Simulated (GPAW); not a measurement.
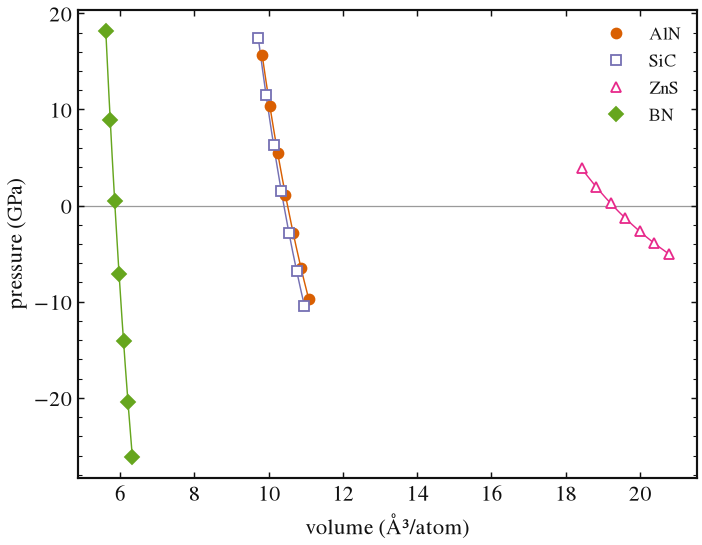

The figure shows the pressure against volume, with one curve for each compound, for AlN, BN, SiC and ZnS (all in space group P6_3mc (No. 186)).

Calculation (GPAW 26.7.0): PAW DFT in plane waves, on a grid or in atomic orbitals, no spin polarisation; energies at scaled volumes of the given cell, shape and fractions fixed, counted from the fit's minimum, third-order Birch-Murnaghan fit. Level: PBEsol.

occupations Fermi–Dirac; smearing width 0.05 eV; potentials PAW data sets made by gpaw setup for the functional.

Settings that differ: AlN: wave cutoff 800 eV, k mesh 8×8×5; SiC: wave cutoff 800 eV, k mesh 8×8×4; ZnS: wave cutoff 600 eV, k mesh 7×7×4; BN: wave cutoff 800 eV, k mesh 10×10×5.

Q: Order the curves by fitted equilibrium volume, smallest first.

A: BN 5.879, SiC 10.420, AlN 10.541, ZnS 19.283 Å³/atom.

Q: Order the curves by fitted bulk modulus, smallest first.

A: ZnS 78.4, AlN 202.0, SiC 221.7, BN 387.4 GPa.

Keep in mind: the atomic fractions, and in a volume scan the shape, are frozen while scaling, which makes layered, chain and framework solids too stiff.

The computed values:

AlN:
```tsv
volume (Å³/atom)	pressure (GPa)
9.82	15.65
10.03	10.31
10.24	5.48
10.45	1.11
10.66	-2.86
10.87	-6.46
11.08	-9.71
```

SiC:
```tsv
volume (Å³/atom)	pressure (GPa)
9.72	17.38
9.93	11.55
10.13	6.26
10.34	1.47
10.55	-2.88
10.75	-6.83
10.96	-10.40
```

ZnS:
```tsv
volume (Å³/atom)	pressure (GPa)
18.43	3.88
18.82	1.96
19.21	0.24
19.60	-1.30
19.99	-2.68
20.39	-3.92
20.78	-5.02
```

BN:
```tsv
volume (Å³/atom)	pressure (GPa)
5.6110	18.16
5.7303	8.92
5.8497	0.52
5.9691	-7.12
6.0885	-14.07
6.2079	-20.38
6.3273	-26.13
```

Cost: 4 timed runs behind this (PBEsol equation of state; inputs of 4 atoms) took 2.4 to 5 min of wall time each, on one thread of Arm Neoverse V2. The hosts were shared, so the times are rough.
